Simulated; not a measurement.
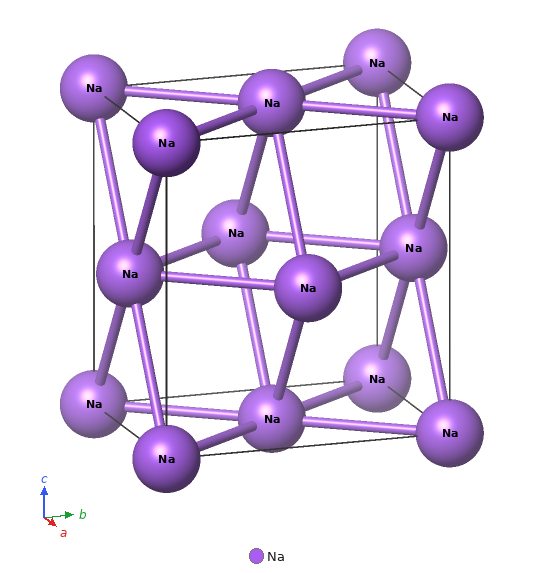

Shown here is a ball-and-stick view of the crystal, taken slightly off an axis. The wireframe shows the conventional unit cell.

Counted as bonded: Na–Na up to 3.99 Å (cut-off distances).

> What is the number of atoms per cell?

4 (sodium), counting shared atoms by their share.

> Identify the Bravais lattice.

Face-centred orthorhombic.

> Does the bonding give isolated units, chains, sheets or a framework?

The bonds build a three-dimensional framework.

The model was built from a measured structure from the Crystallography Open Database. The cell was then strained or its atoms displaced on purpose. A calculation with the program used it as input.

Timing: the PBEsol single point behind this needed 13 s of wall time on one thread of Arm Neoverse V1, with a peak memory of 0.44 GiB. The host was shared, so the time is rough. The program was a development build.
